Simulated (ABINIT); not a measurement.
Positron calculation of AuTe₂ (part 2 of 2)

The same run, continued: AuTe₂ (C2/m, 3 atoms in the cell); Kohn-Sham DFT of a periodic cell, LDA, JTH PAW LDA v2.0, no spin polarisation (ABINIT 10.8.3); cutoff 408.17 eV, 5×5×4 k-mesh, fermi-dirac of 0.05 eV. The structure derives from an entry of the Crystallography Open Database. The run did not end well.

Geometry of the input (Å; fractional positions):
```
3.5974  -2.2073  0.0000
3.5974  2.2073  0.0000
-0.0034  0.0000  5.0703
Au 0.0000  0.0000  0.0000
Te 0.3106  0.3106  0.7117
Te 0.6893  0.6893  0.2883
```

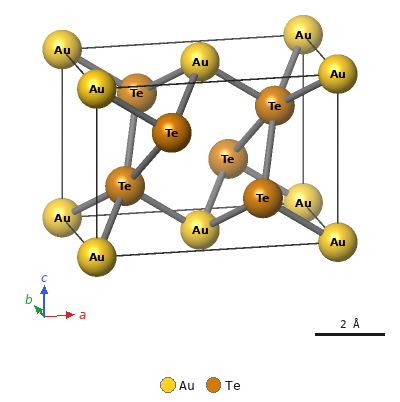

Fig. 1: The input geometry (ball-and-stick view of the cell 2 times as large as that of the calculation, set on its symmetry axes, seen slightly off an axis).

### Output, continued
```
 cartesian forces (eV/Angstrom) at end:
    1     -0.00000000000000     0.00000000000000    -0.00000000000000
    2      0.12425453889273    -0.00000000000000    -0.08126477962056
    3     -0.12425453889273    -0.00000000000000     0.08126477962056
 frms,max,avg= 6.9989134E-02 1.2425454E-01   0.000E+00  0.000E+00  0.000E+00 e/A
 length scales=  7.975696582100  7.975696582100  9.581478369700 bohr
              =  4.220556869461  4.220556869461  5.070299996566 angstroms
 Fermi (or HOMO) energy (hartree) =  -0.15509   Average Vxc (hartree)=  -0.37519
 Eigenvalues (hartree) for nkpt=  33  k points:
 kpt#   1, nband= 16, wtk=  0.01000, kpt=  0.0000  0.0000  0.0000 (reduced coord)
  -0.64649   -0.52683   -0.38281   -0.36002   -0.35658   -0.31414   -0.31255   -0.28028
  -0.19080   -0.18962   -0.15435   -0.15224   -0.12376   -0.05891   -0.04307    0.02511
      occupation numbers for kpt#   1
   2.00000    2.00000    2.00000    2.00000    2.00000    2.00000    2.00000    2.00000
   2.00000    2.00000    0.80352    0.35041    0.00000    0.00000    0.00000    0.00000
 prteigrs : prtvol=0 or 1, do not print more k-points.

--- !EnergyTerms
iteration_state     : {dtset: 1, }
comment             : Components of total free energy in Hartree
kinetic             :  1.38853554095053E+01
hartree             :  9.82447616931096E+00
xc                  : -1.11988999363327E+01
Ewald energy        : -4.54148761810549E+01
psp_core            :  1.06713286540458E+01
local_psp           : -2.87366445943590E+01
PAW spherical_terms : -2.19840691565794E-01
internal            : -5.11891011704504E+01
'-kT*entropy'       : -6.23088107655820E-04
total_energy        : -5.11897242585581E+01
total_energy_eV     : -1.39294335862489E+03
...

--- !EnergyTermsDC
iteration_state     : {dtset: 1, }
comment             : '"Double-counting" decomposition of free energy'
band_energy         : -7.93214840680255E+00
Ewald energy        : -4.54148761810549E+01
psp_core            :  1.06713286540458E+01
xc_dc               : -1.13323775511813E+01
PAW spherical_terms :  2.81896240543836E+00
internal            : -5.11891110795546E+01
'-kT*entropy'       : -6.23088107655820E-04
total_energy_dc     : -5.11897341676623E+01
total_energy_dc_eV  : -1.39294362826535E+03
...

--- !EnergyTermsWithPAWCore
iteration_state     : {dtset: 1, }
comment             : 'Components of total free energy, including PAW core contributions'
Total energy        : -3.25795107304578E+04
Total energy DC     : -3.25795107403669E+04
Total energy (eV)   : -8.86533650191570E+05
Total energy DC (eV): -8.86533650461210E+05
...

 Cartesian components of stress tensor (hartree/bohr^3)
  sigma(1 1)=  7.03096101E-05  sigma(3 2)=  0.00000000E+00
  sigma(2 2)=  2.01453428E-04  sigma(3 1)=  4.95053501E-05
  sigma(3 3)=  1.07278125E-04  sigma(2 1)=  0.00000000E+00

-Cartesian components of stress tensor (GPa)         [Pressure= -3.7173E+00 GPa]
- sigma(1 1)=  2.06858015E+00  sigma(3 2)=  0.00000000E+00
- sigma(2 2)=  5.92696447E+00  sigma(3 1)=  1.45649769E+00
- sigma(3 3)=  3.15623141E+00  sigma(2 1)=  0.00000000E+00

================================================================================
== DATASET  2 ==================================================================

--- !DatasetInfo
iteration_state: {dtset: 2, }
dimensions: {natom: 3, nkpt: 1, mband: 1, nsppol: 1, nspinor: 1, nspden: 1, mpw: 743, }
cutoff_energies: {ecut:  15.0, pawecutdg:  30.0, }
electrons: {nelect:   1.00000000E+00, charge:   0.00000000E+00, occopt:   2.00000000E+00, tsmear:   1.00000000E-02, }
meta: {optdriver: 0, ionmov: 0, optcell: 0, iscf: 17, paral_kgb: 0, }
...

 mkfilename : getden/=0, take file _DEN from output of DATASET   1.

 Exchange-correlation functional for the present dataset will be:
  LDA: Perdew-Wang 92 LSD fit to Ceperley-Alder data - ixc=7
  J.P.Perdew and Y.Wang, PRB 45, 13244 (1992)

 Real(R)+Recip(G) space primitive vectors, cartesian coordinates (Bohr,Bohr^-1):
 R(1)=  6.7980063 -4.1711925  0.0000000  G(1)=  0.0735510 -0.1198698  0.0000488
 R(2)=  6.7980063  4.1711925  0.0000000  G(2)=  0.0735510  0.1198698  0.0000488
 R(3)= -0.0063547  0.0000000  9.5814763  G(3)=  0.0000000  0.0000000  0.1043681
 Unit cell volume ucvol=  5.4338071E+02 bohr^3
 Angles (23,13,12)=  9.00323889E+01  9.00323889E+01  6.30657708E+01 degrees

 Coarse grid specifications (used for wave-functions):

 getcut: wavevector=  0.0000  0.0000  0.0000  ngfft=  30  30  36
         ecut(hartree)=     15.000   => boxcut(ratio)=   2.15506

 Fine grid specifications (used for densities):

 getcut: wavevector=  0.0000  0.0000  0.0000  ngfft=  40  40  48
         ecut(hartree)=     30.000   => boxcut(ratio)=   2.03181

--- Pseudopotential description ------------------------------------------------
- pspini: atom type   1  psp file is ./Au.LDA_PW-JTH.xml
 Pseudopotential format is: paw10
 basis_size (lnmax)=  6 (lmn_size= 18), orbitals=   0   0   1   1   2   2
 Spheres core radius: rc_sph= 2.50869560
 Shapefunction is SIN type: shapef(r)=[sin(pi*r/rshp)/(pi*r/rshp)]**2
 Radius for shape functions =  2.26305713
 Compensation charge density is not taken into account in XC energy/potential

- pspini: atom type   2  psp file is ./Te.LDA_PW-JTH.xml
 Pseudopotential format is: paw10
 basis_size (lnmax)=  4 (lmn_size=  8), orbitals=   0   0   1   1
 Spheres core radius: rc_sph= 2.31107438
 Shapefunction is SIN type: shapef(r)=[sin(pi*r/rshp)/(pi*r/rshp)]**2
 Radius for shape functions =  2.10488624
 Compensation charge density is not taken into account in XC energy/potential

--------------------------------------------------------------------------------

================================================================================

--- !BeginCycle
iteration_state: {dtset: 2, }
solver: {iscf: 17, nstep: 80, nline: 4, wfoptalg: 10, }
tolerances: {toldfe: 1.00E-09, }
...

     iter   Etot(hartree)      deltaE(h)  residm     nres2
 ETOT  1  -50.987281695832    -5.099E+01 3.865E-01 3.138E-01
 ETOT  2  -51.195096990406    -2.078E-01 1.022E-01 1.796E-01
 ETOT  3  -51.245053358598    -4.996E-02 1.315E-01 6.259E-02
 ETOT  4  -51.263183117524    -1.813E-02 2.213E-02 2.199E-02
 ETOT  5  -51.267080947979    -3.898E-03 7.658E-03 4.132E-03
 ETOT  6  -51.268107656212    -1.027E-03 2.133E-03 1.748E-03
 ETOT  7  -51.268501703175    -3.940E-04 1.396E-03 1.038E-04
 ETOT  8  -51.268760273019    -2.586E-04 1.131E-03 1.136E-04
 ETOT  9  -51.268960488401    -2.002E-04 8.532E-04 2.492E-05
 ETOT 10  -51.269123822431    -1.633E-04 7.698E-04 1.782E-05
[... 60 further cycles ...]
 ETOT 71  -51.270281984093    -4.142E-06 1.692E-05 1.089E-06
 ETOT 72  -51.270286044037    -4.060E-06 2.245E-05 1.590E-06
 ETOT 73  -51.270290017597    -3.974E-06 1.615E-05 2.845E-06
 ETOT 74  -51.270293912144    -3.895E-06 2.152E-05 7.062E-06
 ETOT 75  -51.270297723511    -3.811E-06 1.541E-05 1.356E-05
 ETOT 76  -51.270301458643    -3.735E-06 2.063E-05 2.545E-05
 ETOT 77  -51.270305113674    -3.655E-06 1.470E-05 2.972E-05
 ETOT 78  -51.270308695151    -3.581E-06 1.976E-05 3.576E-05
 ETOT 79  -51.270312199493    -3.504E-06 1.402E-05 3.722E-05
 ETOT 80  -51.270315632875    -3.433E-06 1.893E-05 3.446E-05

 scprqt:  WARNING -
  nstep=   80 was not enough SCF cycles to converge;
  maximum energy difference=  3.433E-06 exceeds toldfe=  1.000E-09

--- !ResultsGS
iteration_state: {dtset: 2, }
comment   : Summary of ground state results
lattice_vectors:
- [  6.7980063,  -4.1711925,   0.0000000, ]
- [  6.7980063,   4.1711925,   0.0000000, ]
- [ -0.0063547,   0.0000000,   9.5814763, ]
lattice_lengths: [   7.97570,    7.97570,    9.58148, ]
lattice_angles: [ 90.032,  90.032,  63.066, ] # degrees, (23, 13, 12)
lattice_volume:   5.4338071E+02
convergence: {deltae: -3.433E-06, res2:  3.446E-05, residm:  1.893E-05, diffor:  0.000E+00, }
etotal    :  -5.12703156E+01
entropy   :   0.00000000E+00
fermie    :  -8.05814652E-02
cartesian_stress_tensor: null
pressure_GPa: null
xred      :
- [  0.0000E+00,   0.0000E+00,   0.0000E+00, Au]
- [  3.1065E-01,   3.1065E-01,   7.1167E-01, Te]
- [  6.8935E-01,   6.8935E-01,   2.8833E-01, Te]
cartesian_forces: null
force_length_stats: {min: null, max: null, mean: null, }
...

 Integrated electronic density in atomic spheres:
 ------------------------------------------------
 Atom  Sphere_radius  Integrated_density
    1        2.50870          0.02379776
    2        2.31107          0.02263315
    3        2.31107          0.02263315

--------------------------------------------------------------------------------
 Results for electron-positron annihilation:

2 computations of positron lifetime have been performed (with different enhancement factors).

########## Lifetime computation 1

 # Zero-positron density limit of Arponen and Pajanne provided by Boronski & Nieminen
   Ref.: Boronski and R.M. Nieminen, Phys. Rev. B 34, 3820 (1986)
 # Enhancement factor of Boronski & Nieminen
   Ref.: Boronski and R.M. Nieminen, Phys. Rev. B 34, 3820 (1986)

 Positron lifetime                         (ps)   =  2.25478754E+02
 Positron lifetime with IPM for core elec. (ps)   =  2.33144635E+02
 Annihilation rate                         (ns-1) =  4.43500765E+00
 Annihilation rate with IPM for core elec. (ns-1) =  4.28918297E+00

 Annihilation rate core/valence decomposition:
   Core    contribution to ann.rate          (ns-1) =  4.98144588E-01
   Valence contribution to ann.rate          (ns-1) =  3.93686306E+00
   Core    contribution to ann.rate with IPM (ns-1) =  3.03748539E-01
   Valence contribution to ann.rate with IPM (ns-1) =  3.98543444E+00

 Annihilation rate PAW decomposition:
   Plane-wave contribution to ann.rate          (ns-1) =  4.64488987E+00
   Plane-wave valence contribution to ann.rate  (ns-1) =  4.07307204E+00
   On-site core contribution to ann.rate        (ns-1) = -7.36732488E-02
   On-site valence contribution to ann.rate     (ns-1) = -1.36208973E-01
   Plane-wave contribution to ann.rate with IPM (ns-1) =  4.40289926E+00
   Plane-wave core contrb. to ann.rate with IPM (ns-1) =  2.48488320E-01

########## Lifetime computation 2

 # Zero-positron density limit of Arponen and Pajanne provided by Boronski & Nieminen
   Ref.: Boronski and R.M. Nieminen, Phys. Rev. B 34, 3820 (1986)
 # Enhancement factor of Boronski & Nieminen IN THE RPA LIMIT
   Ref.: Boronski and R.M. Nieminen, Phys. Rev. B 34, 3820 (1986)

 Positron lifetime                         (ps)   =  2.02721167E+02
 Positron lifetime with IPM for core elec. (ps)   =  2.08825174E+02
 Annihilation rate                         (ns-1) =  4.93288400E+00
 Annihilation rate with IPM for core elec. (ns-1) =  4.78869469E+00

 Annihilation rate core/valence decomposition:
   Core    contribution to ann.rate          (ns-1) =  5.01541099E-01
   Valence contribution to ann.rate          (ns-1) =  4.43134290E+00
   Core    contribution to ann.rate with IPM (ns-1) =  3.03748539E-01
   Valence contribution to ann.rate with IPM (ns-1) =  4.48494615E+00

 Annihilation rate PAW decomposition:
   Plane-wave contribution to ann.rate          (ns-1) =  5.14415612E+00
   Plane-wave valence contribution to ann.rate  (ns-1) =  4.56791313E+00
   On-site core contribution to ann.rate        (ns-1) = -7.47018947E-02
   On-site valence contribution to ann.rate     (ns-1) = -1.36570228E-01
   Plane-wave contribution to ann.rate with IPM (ns-1) =  4.90396058E+00
   Plane-wave core contrb. to ann.rate with IPM (ns-1) =  2.48488320E-01

      (*) IPM=Independent particle Model

================================================================================

 ----iterations are completed or convergence reached----

 Mean square residual over all n,k,spin=   18.932E-06; max=  18.932E-06
 reduced coordinates (array xred) for    3 atoms
       0.000000000000      0.000000000000      0.000000000000
       0.310650000000      0.310650000000      0.711670000000
       0.689350000000      0.689350000000      0.288330000000
 rms dE/dt=  0.0000E+00; max dE/dt=  0.0000E+00; dE/dt below (all hartree)
    1       0.000000000000      0.000000000000      0.000000000000
    2       0.000000000000      0.000000000000      0.000000000000
    3       0.000000000000      0.000000000000      0.000000000000

 cartesian coordinates (angstrom) at end:
    1      0.00000000000000     0.00000000000000     0.00000000000000
    2      2.23264038502197    -0.00000000000000     3.60837960507293
    3      4.95869685983911    -0.00000000000000     1.46191927653362
 length scales=  7.975696582100  7.975696582100  9.581478369700 bohr
              =  4.220556869461  4.220556869461  5.070299996566 angstroms
 Fermi (or HOMO) energy (hartree) =  -0.08058   Average Vxc (hartree)=  -0.32680
 Eigenvalues (hartree) for nkpt=   1  k points:
 kpt#   1, nband=  1, wtk=  1.00000, kpt=  0.0000  0.0000  0.0000 (reduced coord)
  -0.08058

--- !EnergyTerms
iteration_state     : {dtset: 2, }
comment             : Components of total free energy in Hartree
kinetic             :  1.57239944326926E-01
local_psp           : -3.24492959675835E-01
PAW spherical_terms :  1.66945115630507E-02
positronic          : -1.50558503785860E-01
electronic          : -5.11897341676623E+01
electron_positron_interaction:  7.36036216358402E-02
total_energy        : -5.12666890498123E+01
total_energy_eV     : -1.39503767728705E+03
...

--- !EnergyTermsDC
iteration_state     : {dtset: 2, }
comment             : '"Double-counting" decomposition of free energy'
band_energy         : -8.05814652124388E-02
PAW spherical_terms :  0.00000000000000E+00
electron_positron_dc: -7.36036216357747E-02
positronic          : -1.54185086848216E-01
electronic          : -5.11897341676623E+01
electron_positron_interaction:  7.36036216358402E-02
total_energy_dc     : -5.12703156328747E+01
total_energy_dc_eV  : -1.39513636163951E+03
...

== END DATASET(S) ==============================================================
================================================================================

 -outvars: echo values of variables after computation  --------
            acell      7.9756965821E+00  7.9756965821E+00  9.5814783697E+00 Bohr
           etotal1    -5.1189734168E+01
           etotal2    -5.1270315633E+01
            fcart1    -0.0000000000E+00  1.3862730194E-19 -0.0000000000E+00
                       2.4163660643E-03 -7.7375801871E-20 -1.5803483515E-03
                      -2.4163660643E-03 -6.1251500072E-20  1.5803483515E-03
            fcart2     9.9999999999E+99  9.9999999999E+99  9.9999999999E+99
                       9.9999999999E+99  9.9999999999E+99  9.9999999999E+99
                       9.9999999999E+99  9.9999999999E+99  9.9999999999E+99
            rprim      8.5234013160E-01 -5.2298785840E-01  0.0000000000E+00
                       8.5234013160E-01  5.2298785840E-01  0.0000000000E+00
                      -6.6322510000E-04  0.0000000000E+00  9.9999978010E-01
           strten1     7.0309610085E-05  2.0145342760E-04  1.0727812524E-04
                       0.0000000000E+00  4.9505350120E-05  0.0000000000E+00
           strten2     9.9999999999E+99  9.9999999999E+99  9.9999999999E+99
                       9.9999999999E+99  9.9999999999E+99  9.9999999999E+99
           xangst      0.0000000000E+00  0.0000000000E+00  0.0000000000E+00
                       2.2326403850E+00 -1.4427867439E-16  3.6083796051E+00
                       4.9586968598E+00 -9.0723214911E-17  1.4619192765E+00
             xred      0.0000000000E+00  0.0000000000E+00  0.0000000000E+00
                       3.1065000000E-01  3.1065000000E-01  7.1167000000E-01
                       6.8935000000E-01  6.8935000000E-01  2.8833000000E-01
 Calculation completed.
```

### What the run reported

```json
{"quantity": "outcome", "value": "not converged"}
{"quantity": "space group (tolerance 0.01 Å)", "value": "C2/m (12)"}
{"quantity": "electrons treated", "value": "23"}
{"quantity": "free energy", "value": "−1392.9436 eV"}
{"quantity": "positron lifetime (one of the program's estimates)", "value": "202.7 ps"}
{"quantity": "Fermi energy of the self-consistent step", "value": "−4.220 eV"}
{"quantity": "gap on the k-point mesh", "value": "none (metallic)"}
{"quantity": "pressure", "value": "−3.72 GPa"}
{"quantity": "largest force (length of the vector)", "value": "0.148 eV/Å"}
{"quantity": "wall time", "value": "42 s"}
{"quantity": "peak memory", "value": "0.1 GiB"}
```

The run did not converge. Its last values aren't those of a finished run. Notes on the run: was not enough SCF cycles. Points of doubt noted for this run: cutoff too low for stress; PAW basis incomplete for positron.

Hardware: one thread of Arm Neoverse V2. The host was shared with other jobs.
